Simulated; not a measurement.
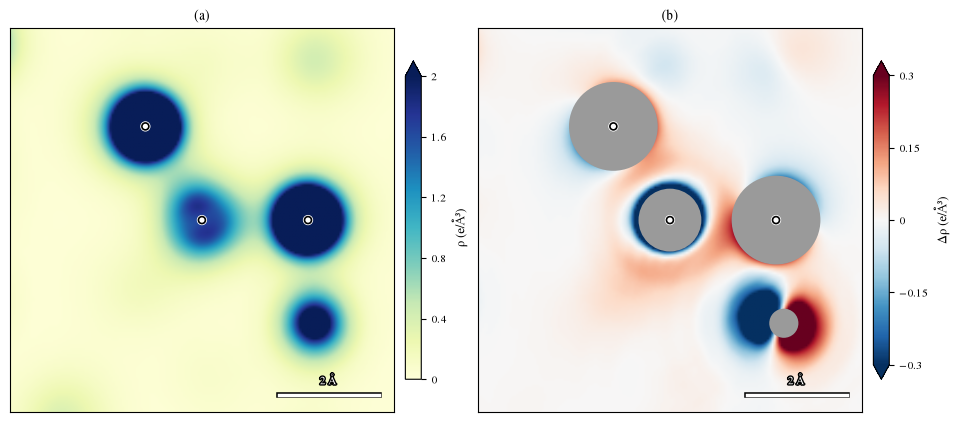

A point defect in SnO, in a 64-site supercell (relaxed): (a) valence pseudo-density and (b) its difference from the perfect crystal, on a plane through the defect site (centre) and two of its neighbours; periodic copies of the defect may show near the edges. Circles mark nuclei; grey discs cover the cores in (b).

Host space group Pmn2_1; k mesh 1×1×1 (Γ alone, too coarse to place levels well against the band edges), Gaussian smearing of 0.05 eV; spin-polarised. The host cell comes from a database of computed structures, not from a measurement. The defect started at one place with small seeded moments; other sites and spin states weren't tried.

Method: DFT PBE, scalar-relativistic, plane waves, PAW.

Which defect is it: an oxygen vacancy, a tin vacancy or C on an oxygen site?

Answer. C on an oxygen site: the site holds an atom whose density differs from that of its host twins. Counted by group (filled d shells left out), the cell holds 2 valence electrons fewer than the perfect one, and no moment.

Run times: 93 s (neutral defect) and 5.5 s (perfect supercell), on 8 threads of AMD EPYC 7R13 Processor (Zen 3), with other jobs on the host.
